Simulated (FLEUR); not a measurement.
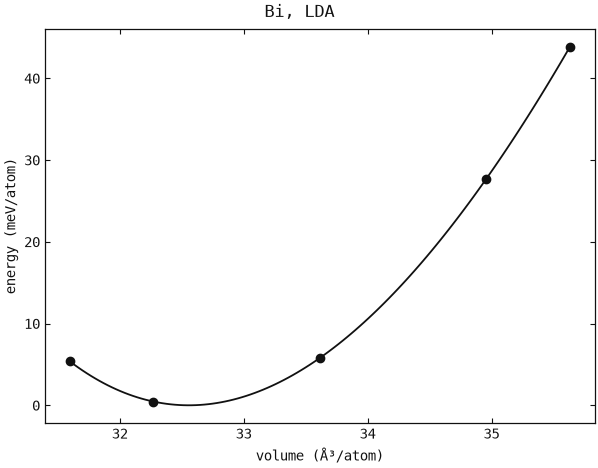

The figure shows the energy against volume for Bi, space group P2/m (No. 10).

Structure:
```
Bi
1.0
     3.23838    0.00000    0.00000
     0.00000    3.22164    0.00000
    -0.08045    0.00000    6.44389
Bi
2
Direct
  0.54425 0.00000 0.74958
  0.45575 0.00000 0.25042
```

Method: all-electron LAPW DFT, no spin polarisation; energies at scaled volumes of the given cell, shape and fractions fixed, counted from the fit's minimum, third-order Birch-Murnaghan fit (FLEUR MaX-R8.1 (later development tree)). Level: LDA.

k mesh 8×8×4; occupations Fermi–Dirac; smearing width 0.05 eV; potentials all electron; program settings basis FLAPW, kmax 4.1 1/bohr.

> What equilibrium volume and bulk modulus follow from the curve?

A third-order Birch–Murnaghan fit gives V0 = 32.56 Å³/atom, B0 = 57.4 GPa and B′ = 4.7.

Note: spin-orbit coupling left out, heavy elements; the atomic fractions, and in a volume scan the shape, are frozen while scaling, which makes layered, chain and framework solids too stiff.
